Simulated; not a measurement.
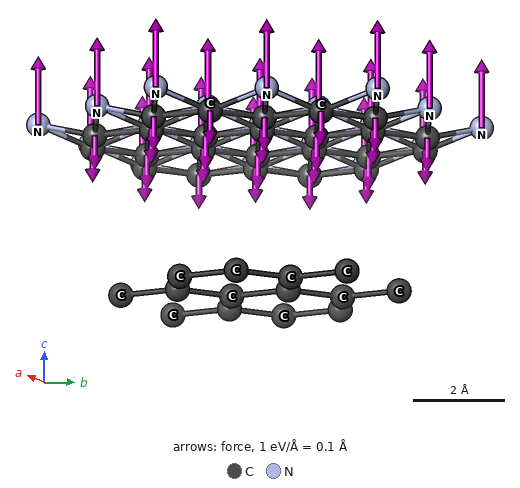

Starting geometry of a slab of composition C₈N (cut from the Fmmm phase) with the computed forces as purple arrows. A ball-and-stick model of the atoms within 5.0 Å of the atom that moves most (axes of the 3 × 3 repeat of the cell, outlined in the plane, without the vacuum), seen from a free direction.

Case: N put at a hollow C-C site. The slab is the (0 0 1) face of C with N on it. 4 atoms are held fixed.

These are results of DFT PBE+D3(BJ), scalar-relativistic, plane waves, PAW, not measurements. Set-up: plane-wave cutoff 420 eV; k-point mesh 12 × 12 × 1; occupations gaussian; smearing width 0.1 eV; no spin polarisation; dipole correction; atoms relaxed in a fixed cell; force threshold 0.03 eV/Å; at most 70 steps.

Is this structure relaxed? If not, where do the atoms go?

Answer. It isn't relaxed: the largest force vector, on the N atom, is 15.67 eV/Å. The final displacements follow the starting forces only in part (cosine between the two patterns 0.82). The N atom moves most: 2.89 Å along the normal (+c). By element the largest moves are N 2.89 Å, C 0.02 Å. The lattice vectors keep their values. Among the contacts that change: C–N 1.473 → 3.570 Å. Near contacts open, among them: C–N (1.47 → 3.57 Å). Over 16 geometry steps the energy falls by 12.024 eV per cell of the calculation. Largest force component: 16 eV/Å at the start, 0.0093 eV/Å at the end.

Limits of the set-up: the cell has an odd number of electrons but was run without spin polarisation; the periodic images lie only 2.5 Å apart, so the values are limited by the cell's size.

Timing: the PBE+D3(BJ) relaxation behind this (9 atoms in its input) took 7.6 min (wall time) on 2 threads of Intel Xeon at 2.5 GHz (Skylake/Cascade Lake), with a peak memory of 0.5 GiB. Launch command: `dft run input.yaml --threads 2 --pin off --max-ram 5120MiB --backend cpu --events-out ev --progress --plain --runs-dir out`. The host was shared with other jobs. The program was a development build.
